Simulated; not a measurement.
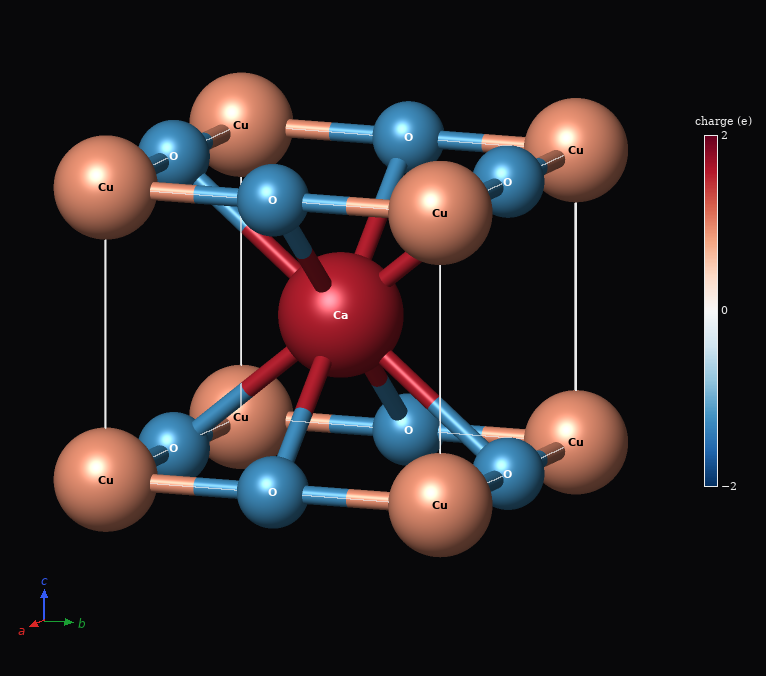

A ball-and-stick rendering, viewed slightly off an axis. One simulation cell is framed, with atoms on its boundary repeated. The atoms of this CaCuO₂ cell are coloured by their Bader charge.

All computed values are from the program, DFT, PAW plane waves, PBE. Settings: a 420 eV plane-wave basis, k-grid 9×9×10, Fermi-Dirac smearing of 0.1 eV, no spin polarisation.

### Who donates electrons here and who accepts them?

Most positive: Ca; most negative: O. Charges: about Ca +1.5 e; Cu +0.9 e; O -1.2 e.

Where the cell comes from: an entry, possibly a prediction, of the Crystallography Open Database. No relaxation was applied. It was run through an electronic-structure code as a DFT input.

The run behind this (4 atoms in its input) needed 34 s of wall time on one thread (processor not recorded). The program was a development build.
